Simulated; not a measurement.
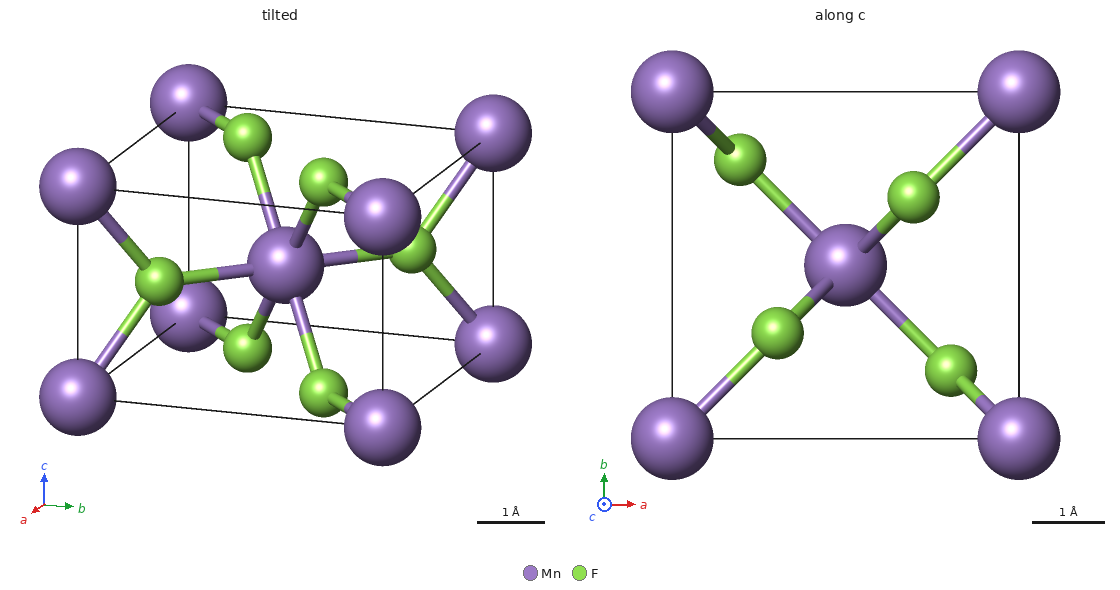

A ball-and-stick rendering, viewed slightly off an axis and along the c axis. The edges of the conventional unit cell are marked. Cell: a = 4.87 Å, b = 4.87 Å, c = 3.29 Å, α = 90.00°, β = 90.00°, γ = 90.00°.

Origin of the cell: a structure as deposited in the Crystallography Open Database. Earlier steps of the study, as a rule a relaxation of our own, may have changed the cell and positions, so they can lie some per cent off the listed ones. It went into a calculation with the program.

### Describe the crystal.

The solid is MnF$_{2}$. Space group: P4_2/mnm (No. 136). Lattice: primitive tetragonal. This arrangement goes by the name rutile. Cell content 2 Mn, 4 F; Z = 2. Around each Mn lie six F in a distorted octahedral arrangement at about 2.1 Å. About every F there are three Mn at about 2.1 Å. The bonds build a three-dimensional framework.

All computed values are from the program, DFT r2SCAN, scalar-relativistic, plane waves, PAW. Settings: a cutoff energy of 500 eV, a 6×6×8 k-point grid, Gaussian smearing of 0.05 eV, collinear spins.

### Which atoms carry magnetic moments in this run, and how do they order?

The state reached is antiferromagnetic. Sizes: Mn 4.2 μB; net moment 0.0 μB in the run's cell of 6 atoms.

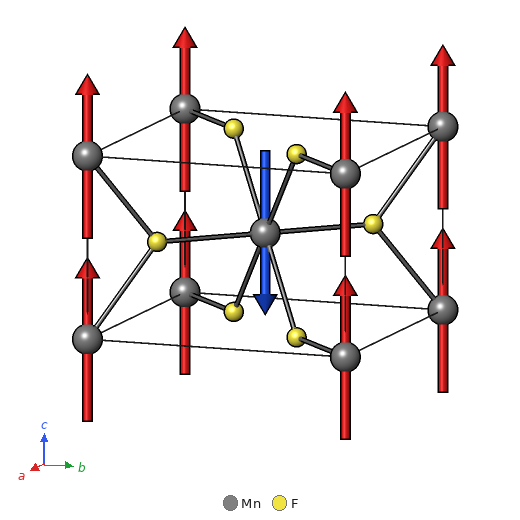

Site moments above 0.25 μB as arrows, small induced ones on non-metal atoms left out (red along the largest or up, blue against, purple across). The run's cell of 6 atoms is drawn.

### What is the band gap, if any?

A semiconductor at this level, with a gap of 2.99 eV, indirect.

### How charged are the atoms, by the Bader scheme?

Mn +1.64 e; F -0.82 e.

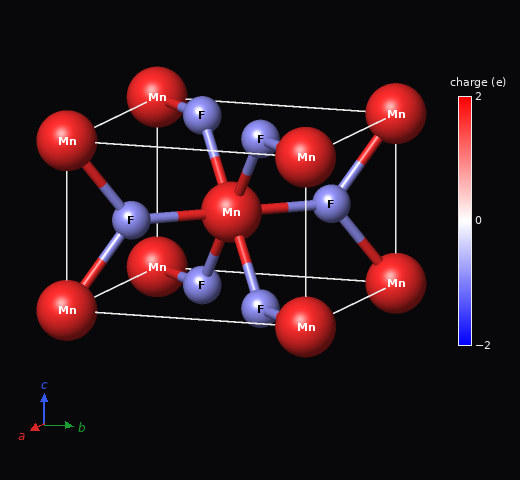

The atoms coloured by those charges. The run's cell of 6 atoms is drawn.

### Is the geometry at rest?

Yes. The largest force is 0.01 eV/Å. The pressure is 0.0 GPa, close to zero.

The run behind this (6 atoms in its input, 2 SCF iterations) took 39 s of wall time on 4 threads of Intel Xeon Platinum 8488C (Sapphire Rapids), with a peak memory of 1.2 GiB. Command: `dft run input.yaml --threads 4 --pin off --max-ram 7168MiB --backend cpu --events-out ev --progress --plain --runs-dir out`. The host was shared, and the program was a development build.
